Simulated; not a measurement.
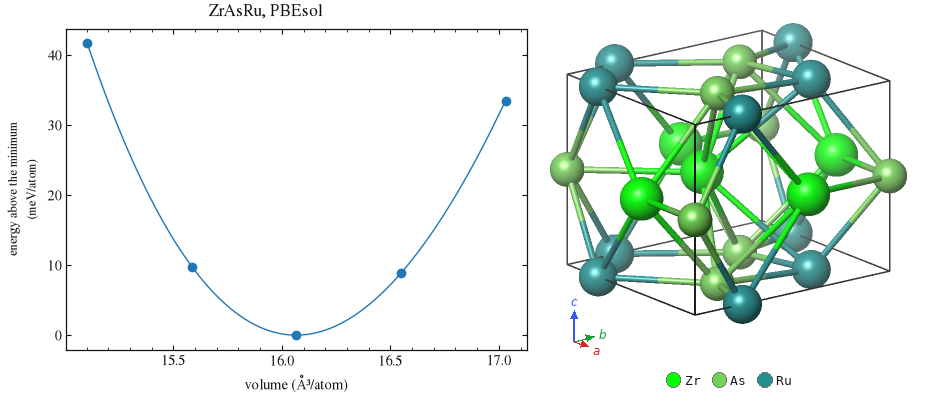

Method: third-order Birch-Murnaghan fit to density functional energies at scaled volumes of the given relaxed cell, shape and atoms relaxed at each volume (as far as symmetry leaves them free); energies count from the fitted minimum; plane waves with PAW datasets, Γ-centred k mesh. Level: PBEsol, no spin polarisation.

- wave cutoff: 420 eV
- k mesh: 6×6×10
- occupations: Gaussian
- smearing width: 0.1 eV

Cell as given: a = 6.550 Å, b = 6.550 Å, c = 3.892 Å, α = 90.00°, β = 90.00°, γ = 120.00°; 9 atoms.

Figure. Energy above the minimum against volume for ZrAsRu, space group P-62m (No. 189). The conventional cell is drawn beside the plot.

A third-order Birch–Murnaghan fit gives V0 = 16.07 Å³/atom, B0 = 206 GPa and B′ = 4.6. The energy above the minimum is 41.7 meV/atom at volume 15.103 Å³/atom and 33.5 meV/atom at 17.031 Å³/atom; the lowest computed point is at volume 16.067 Å³/atom (0.0 meV/atom), and no other minimum shows. The solid is metallic at every point.

Wall times with 9 atoms in the input, where recorded: PBEsol fixed-volume relaxation (4 runs), 1.8 to 1.9 min each; PBEsol cell relaxation, 3.2 min. They ran on 2 threads of Arm Neoverse V2. This isn't a like-for-like benchmark. The hosts were shared, and the program was a development build.
